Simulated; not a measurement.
# Mending a single-point calculation on CoSi

System: CoSi (Pm-3m, 4 atoms in the cell).
Method of the first run: DFT, PBE, all-electron LAPW, spin-polarised.

The structure derives from a Materials Project entry. Some settings of this run were made unusual or wrong on purpose. Text and figures count atoms from 1; the logs count them from 0 in places.

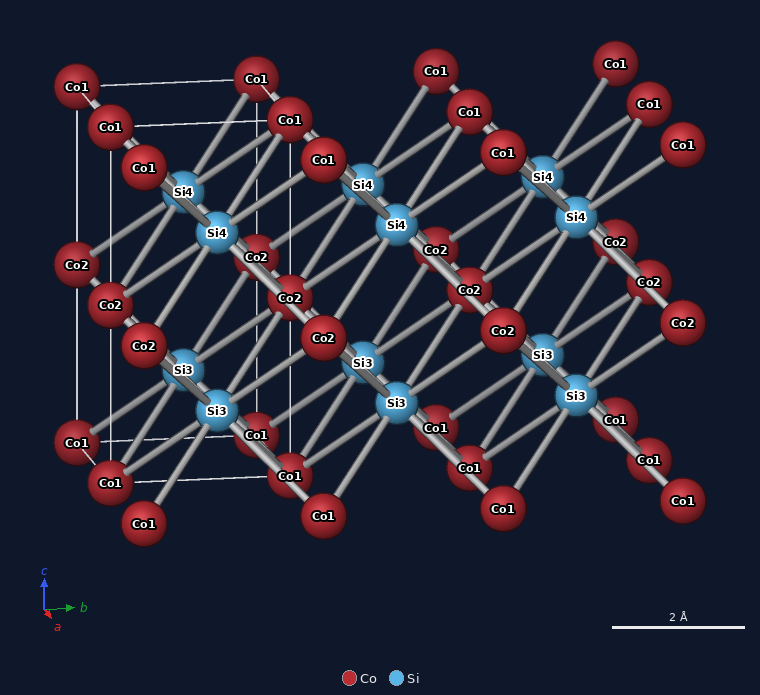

Fig. 1: The structure as given in the input (ball-and-stick view of the cell of the calculation, repeated 2 × 3 × 1, seen slightly off an axis; atoms are numbered from 1 in the order of the input). Near neighbours in the crystal (not all of them lie inside the picture): Co has 8 Si at 2.41 Å; Si has 8 Co at 2.41 Å.

The input, the first run:
```yaml
crystal:
  lattice:
    - [2.781334, 0.0, 0.0]
    - [0.0, 2.781334, 0.0]
    - [0.0, 0.0, 5.562668]
  atoms:
    - { symbol: Co, position: [0.0, 0.0, 0.0], spin: 0.6 }
    - { symbol: Co, position: [0.0, 0.0, 0.5], spin: 0.6 }
    - { symbol: Si, position: [0.5, 0.5, 0.25] }
    - { symbol: Si, position: [0.5, 0.5, 0.75] }
magnetization:
  spin_polarized: true
kpoints:
  mp_grid: { grid: [13, 13, 7] }
scf:
  occupations: { method: methfessel_paxton, width: 2.0 }
  lower_state_search: "off"
  max_iter: 50
hamiltonian:
  xc: pbe
  pseudopotentials: { kind: all_electron, lapw: { basis_error: 0.0005 } }
output:
  forces: true
  stress: true
  eigenvalues: true
  populations: true
```

Command:
```bash
dft run input.yaml --threads 2 --pin off --max-ram 6144MiB --backend cpu --events-out ev --progress --plain --runs-dir out
```

Hardware: 2 threads of Intel Xeon (Granite Rapids), 16 GiB of memory available, shared host.

Output, shortened to warnings, some set-up lines, iterations and results (the first run):
```
WARN: the starting moments were not kept: the SCF closed with an absolute magnetisation of 8.5e-6 μB, where they sum to 1.2 μB in size (2 sites). That is at most 0.1 of that sum. Measured as dr2_m measures the in/out step, that magnetisation stands 5.7e-12 eV from none, at or under the dr2_threshold of 1.0e-7 eV: it is no larger than a step whose dr2_m would equal this threshold. The system may …
Basis set: ecut = 295.28513795629647 eV, 483 PW (Γ), exchange–correlation at level 2
Symmetry: 32 space group operations
k-points: 112 of 1183
Initial density: superposition of atomic densities (chi_scale 0.1, normalization cell)
[...]
SCF iter   1: F=—  HF=-91622.038298 eV  |F-HF|=—  |Δ(HF+E_count)|=         —  Δρ=3.54e-2 (↑2.36e-2 ↓3.54e-2)  dr2=2.00e0  dr2_m=4.80e-2  M=0.461 μB ∫|m|=0.622 μB  β_m=0.30  …
SCF iter   2: F=—  HF=-91621.787012 eV  |F-HF|=—  |Δ(HF+E_count)|=   2.51e-1  S|Δr|=    0.00e0  Δρ=1.31e-2 (↑1.31e-2 ↓1.04e-2)  dr2=5.64e-2  dr2_m=2.12e-2  M=0.483 μB …
SCF iter   3: F=—  HF=-91621.349356 eV  |F-HF|=—  |Δ(HF+E_count)|=   4.38e-1  S|Δr|=    0.00e0  Δρ=1.93e-2 (↑1.23e-2 ↓1.93e-2)  dr2=5.69e-1  dr2_m=1.80e-2  M=0.396 μB …
SCF iter   4: F=—  HF=-91621.149501 eV  |F-HF|=—  |Δ(HF+E_count)|=   2.00e-1  S|Δr|=    0.00e0  Δρ=7.15e-3 (↑5.15e-3 ↓7.15e-3)  dr2=3.07e-2  dr2_m=1.04e-2  M=0.375 μB …
SCF iter   5: F=—  HF=-91621.157005 eV  |F-HF|=—  |Δ(HF+E_count)|=         —  Δρ=6.91e-3 (↑3.53e-3 ↓6.91e-3)  dr2=3.10e-2  dr2_m=7.69e-3  M=0.333 μB ∫|m|=0.458 μB  β_m=0.30  …
[... 8 lines ...]
SCF iter  14: F=—  HF=-91621.167268 eV  |F-HF|=—  |Δ(HF+E_count)|=   2.18e-6  S|Δr|=    0.00e0  Δρ=1.27e-5 (↑1.12e-5 ↓1.27e-5)  dr2=6.57e-8  dr2_m=4.35e-8  M=0.001 μB …
SCF iter  15: F=-91621.167268 eV  HF=-91621.167268 eV  |F-HF|=6.59e-8  |Δ(HF+E_count)|=   2.45e-7  S|Δr|=    0.00e0  Δρ=4.03e-6 (↑3.23e-6 ↓4.03e-6)  dr2=3.42e-8  …
SCF iter  16: F=-91621.167268 eV  HF=-91621.167268 eV  |F-HF|=7.86e-10  |Δ(HF+E_count)|=   2.37e-9  S|Δr|=    0.00e0  Δρ=9.89e-7 (↑9.53e-7 ↓9.89e-7)  dr2=2.46e-9  …
SCF iter  17: F=-91621.167268 eV  HF=-91621.167268 eV  |F-HF|=2.44e-9  |Δ(HF+E_count)|=  4.51e-10  S|Δr|=    0.00e0  Δρ=5.69e-7 (↑5.69e-7 ↓5.51e-7)  dr2=8.85e-10  …
SCF 1 converged in 17 iterations: F = -91621.167268 eV  dr2 = 8.85e-10
this state was not tested for a lower state beside it, because cold or Methfessel-Paxton smearing, or corrected tetrahedra, fill the levels in a way that the test cannot read (fill_not_monotonic; see scf.lower_state_search)
SCF converged after 17 iterations
Magnetization: -0.0000 μB (29.0000 up, 29.0000 down)
Absolute magnetization: 0.0000 μB (∫|ρ↑−ρ↓|)
Spin contamination: 0.0000 ħ² per cell (⟨S²⟩ above its minimum at these occupations)
Per-site moments (μB) at R_I (Å): [(-3.467411806568066e-6, 1.308809639694177), (-3.467411806568066e-6, 1.308809639694177), (-2.9914903088013034e-7, 1.0998962248226962), (-2.9914903088013034e-7, 1.0998962248226962)]
Free energy (F): -91621.167268 eV
Harris-Foulkes:  -91621.167268 eV  (|F-HF|=2.44e-9)
Internal energy: -91621.734307 eV  (E = F + TS)
E sigma→0 (E₀):  -91621.309028 eV
Entropy (-TS):   0.567039 eV (141.760 meV/atom)
Fermi energy:    18.707707 eV
Step filling:    the computed levels leave a gap of 0.0000 eV = 0.0 smearing widths at the electron count; against every level under it full and every level over it empty, smearing changes F+E_penalty+E_count by +89.712 meV and its σ→0 estimate by -52.047 meV
--- Per-component energies (eV) ---
  E_band       = -1736.774038
  E_kinetic    = 92790.526015
  E_xc         = -4392.271826
  E_electrostatic = -180019.988496  (all electrons and nuclei)
  E_smearing   = 0.567039  (= −TS)
  E_closure    = 0.000000  (closes the sum)
  E_atoms      = -91592.292291  (free atoms, spherical and without spin; not in F)
  Σ components = -91621.167268   (vs F -91621.167268, Δ=0.00e0)
  Basis errors (estimates in eV, not in F): energy 1.4e-4 per atom: plane waves 1.2e-4 (6.2e-5 summed), levels above the bands 7.6e-26, relativity 4.7e-9, radial functions 1.8e-5, core shells 1.2e-10; eigenvalues (radial functions only) 1.9e-6; not estimated: angular momenta, meshes, grids; target …
--- Forces (eV/Å), atoms counted from 1 ---
  atom   1  Co    -0.00000000    -0.00000000     0.00000000
  atom   2  Co    -0.00000000     0.00000000     0.00000000
  atom   3  Si     0.00000000     0.00000000     0.00000000
  atom   4  Si     0.00000000     0.00000000     0.00000000
  max |Σ_I F_I| component: 7.27e-31 eV/Å
--- Stress (GPa, compression-positive) ---
       -2.555177       0.000000       0.000000
        0.000000      -2.555177       0.000000
        0.000000       0.000000      -2.555186
  P = ⅓ Tr σ = -2.5552 GPa (-25.552 kbar)
--- Löwdin populations: 4 sites ---
  site symbol       q [e]    m [muB]
     0     Co     26.6054    -0.0000
     1     Co     26.6054    -0.0000
     2     Si     14.1234    -0.0000
     3     Si     14.1234    -0.0000
[...]
```

> What went wrong, and how is the input to be mended?

This input holds a deliberate fault: a smearing of electronvolts (`scf.occupations`). So wide a smearing fills empty bands and washes out gaps and moments. The run converged all the same; its numbers are those of the faulty input and shouldn't be used. The program warns: some starting moments were not kept; the state was not tested for a lower one.

A run of the same system that converges differs from this input as follows (lines with − go, lines with + come):
```diff
-  occupations: { method: methfessel_paxton, width: 2.0 }
+  occupations: { method: fermi_dirac, width: 0.03 }
-  max_iter: 50
```

Output, shortened to warnings, some set-up lines, iterations and results (the second run):
```
Basis set: ecut = 295.28513795629647 eV, 483 PW (Γ), exchange–correlation at level 2
Symmetry: 32 space group operations
k-points: 112 of 1183
Initial density: superposition of atomic densities (chi_scale 0.1, normalization cell)
[...]
SCF iter   1: F=—  HF=-91622.260593 eV  |F-HF|=—  |Δ(HF+E_count)|=         —  Δρ=3.59e-2 (↑2.44e-2 ↓3.59e-2)  dr2=2.15e0  dr2_m=3.93e-2  M=0.554 μB ∫|m|=0.629 μB  β_m=0.30  …
SCF iter   2: F=—  HF=-91622.021640 eV  |F-HF|=—  |Δ(HF+E_count)|=   2.39e-1  Δρ=1.12e-2 (↑8.80e-3 ↓1.12e-2)  dr2=6.38e-2  dr2_m=1.16e-3  M=1.053 μB ∫|m|=1.097 μB  β_m=1.00  …
SCF iter   3: F=—  HF=-91621.500883 eV  |F-HF|=—  |Δ(HF+E_count)|=   5.21e-1  Δρ=1.59e-2 (↑1.29e-2 ↓1.59e-2)  dr2=5.38e-1  dr2_m=2.06e-3  M=0.926 μB ∫|m|=0.986 μB  β_m=0.30  …
SCF iter   4: F=—  HF=-91621.302630 eV  |F-HF|=—  |Δ(HF+E_count)|=   1.98e-1  Δρ=4.08e-3 (↑3.91e-3 ↓4.08e-3)  dr2=4.23e-2  dr2_m=9.07e-5  M=1.044 μB ∫|m|=1.101 μB  β_m=1.00  …
SCF iter   5: F=—  HF=-91621.301745 eV  |F-HF|=—  |Δ(HF+E_count)|=         —  Δρ=2.05e-3 (↑2.05e-3 ↓1.63e-3)  dr2=7.33e-3  dr2_m=2.37e-4  M=1.090 μB ∫|m|=1.153 μB  β_m=1.00  …
[... 7 lines ...]
SCF iter  13: F=—  HF=-91621.302219 eV  |F-HF|=—  |Δ(HF+E_count)|=   6.86e-5  Δρ=1.45e-4 (↑1.45e-4 ↓1.12e-4)  dr2=1.36e-6  dr2_m=6.30e-6  M=1.208 μB ∫|m|=1.287 μB  β_m=0.34  …
SCF iter  14: F=—  HF=-91621.302254 eV  |F-HF|=—  |Δ(HF+E_count)|=   3.53e-5  Δρ=3.23e-5 (↑3.23e-5 ↓2.73e-5)  dr2=1.97e-8  dr2_m=3.39e-7  M=1.217 μB ∫|m|=1.299 μB  β_m=0.69  …
SCF iter  15: F=—  HF=-91621.302257 eV  |F-HF|=—  |Δ(HF+E_count)|=   2.28e-6  Δρ=7.19e-6 (↑6.78e-6 ↓7.19e-6)  dr2=4.25e-8  dr2_m=5.41e-9  M=1.220 μB ∫|m|=1.303 μB  β_m=0.83  …
SCF iter  16: F=-91621.302257 eV  HF=-91621.302257 eV  |F-HF|=7.34e-8  |Δ(HF+E_count)|=   7.28e-9  Δρ=4.64e-6 (↑3.46e-6 ↓4.64e-6)  dr2=4.02e-8  dr2_m=2.45e-10  M=1.220 μB …
SCF 1 converged in 16 iterations: F = -91621.302257 eV  dr2 = 4.02e-8
the search or the solves at the SCF's close seem to have found levels that the self-consistency loop had missed (the run counts 1). By its estimate they hold under 1e-12 electrons; where the run keeps them, the occupations were computed again with them
SCF converged after 16 iterations
Magnetization: 1.2203 μB (29.6101 up, 28.3899 down)
Absolute magnetization: 1.3028 μB (∫|ρ↑−ρ↓|)
Spin contamination: 0.0222 ħ² per cell (⟨S²⟩ above its minimum at these occupations)
Per-site moments (μB) at R_I (Å): [(0.6179992513308683, 1.308809639694177), (0.6179992513308683, 1.308809639694177), (0.0074916795756623245, 1.0998962248226962), (0.0074916795756623245, 1.0998962248226962)]
Free energy (F): -91621.302257 eV
Harris-Foulkes:  -91621.302257 eV  (|F-HF|=7.34e-8)
Internal energy: -91621.289766 eV  (E = F + TS)
E sigma→0 (E₀):  -91621.296011 eV
Entropy (-TS):   -0.012491 eV (-3.123 meV/atom)
Fermi energy:    18.883425 eV
--- Per-component energies (eV) ---
  E_band       = -1736.250004
  E_kinetic    = 92792.951611
  E_xc         = -4392.675368
  E_electrostatic = -180021.566009  (all electrons and nuclei)
  E_smearing   = -0.012491  (= −TS)
  E_closure    = 0.000000  (closes the sum)
  E_atoms      = -91592.292291  (free atoms, spherical and without spin; not in F)
  Σ components = -91621.302257   (vs F -91621.302257, Δ=0.00e0)
  Basis errors (estimates in eV, not in F): energy 1.6e-4 per atom: plane waves 1.2e-4 (6.3e-5 summed), levels above the bands 2.5e-57, relativity 4.7e-9, radial functions 3.3e-5, core shells 7.1e-10; eigenvalues (radial functions only) 1.2e-6; not estimated: angular momenta, meshes, grids; target …
--- Forces (eV/Å), atoms counted from 1 ---
  atom   1  Co    -0.00000000     0.00000000     0.00000000
  atom   2  Co    -0.00000000    -0.00000000     0.00000000
  atom   3  Si     0.00000000     0.00000000     0.00000000
  atom   4  Si     0.00000000     0.00000000     0.00000000
  max |Σ_I F_I| component: 1.39e-30 eV/Å
--- Stress (GPa, compression-positive) ---
        1.046128       0.000000       0.000000
        0.000000       1.046128       0.000000
        0.000000       0.000000       0.857641
  P = ⅓ Tr σ = 0.9833 GPa (9.833 kbar)
--- Löwdin populations: 4 sites ---
  site symbol       q [e]    m [muB]
     0     Co     26.5858     0.5914
     1     Co     26.5858     0.5914
     2     Si     14.1350     0.0457
     3     Si     14.1350     0.0457
  spilling = 0.006811 (of n_electrons = 82.000000)
```

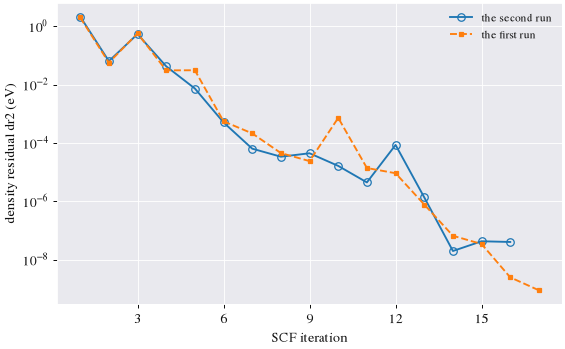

Fig. 2: Convergence of the two runs: density residual dr2 against the SCF iteration. The second run takes 16 iterations in all, and the first run takes 17.

The two runs side by side:

| quantity | the first run | the second run |
| --- | --- | --- |
| outcome | converged | converged |
| free energy per atom (eV) | −22905.2918 | −22905.3256 |
| energy per atom, smearing taken to zero (eV) | −22905.3273 | −22905.3240 |
| net moment of the cell (μB) | 0.00 | 1.22 |
| absolute moment of the cell (μB) | 0.00 | 1.30 |
| pressure (GPa) | −2.56 | 0.98 |
| largest force (eV/Å) | 0.000 | 0.000 |
| SCF iterations | 17 | 16 |
| irreducible k-points | 112 | 112 |
| plane waves at Γ | 483 | 483 |
| wall time (shared host) | 59 s | 49 s |

The energy of the second run (smearing taken to zero) is 3.3 meV per atom higher, which comes mainly from the change of smearing; a solver setting shouldn't move a converged energy. The net moment of the cell goes from 0.00 to 1.22 μB. The pressure goes from −2.56 to 0.98 GPa. The SCF takes 16 iterations against 17.
